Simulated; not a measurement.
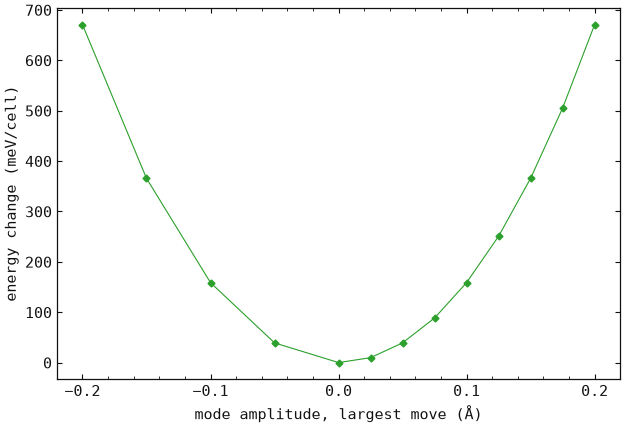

Plotted: energy change against mode amplitude.

Calculation: a normal mode of the cell frozen into a crystal at growing amplitude, by plane-wave density functional theory with PAW datasets, free energies less that of the undisturbed cell, pressure positive in compression; scalar-relativistic. Level: PBEsol, no spin polarisation.

**For which of these solids was it computed?**
A. W₂N, P-3m1 (No. 164), 13.2 Å³/atom
B. Ta₂O₅, P2/m (No. 10), 13.8 Å³/atom
C. Ag, Im-3m (No. 229), 16.8 Å³/atom
D. Au, Fm-3m (No. 225), 17.1 Å³/atom

D, Au: energy change from 0.0 meV/cell to 670.8 meV/cell. The others give: Ta₂O₅, energy change from 0.0 meV/cell to 245.9 meV/cell; Ag, energy change from −3.5 meV/cell to 68.6 meV/cell; W₂N, energy change from 0.0 meV/cell to 1157.5 meV/cell.

For Au, limits of the calculation: reference crystal is not relaxed.

For W₂N, limits of the calculation: no spin polarisation, a magnetic state may lie lower.

Time and hardware: 38 of the runs behind this (PBEsol single point; inputs of 2 to 9 atoms) took 1.6 to 34 s of wall time each (median 5.5 s), on 2 threads of various AMD EPYC and Intel Xeon processors. The hosts were shared with other jobs. The program was a development build.
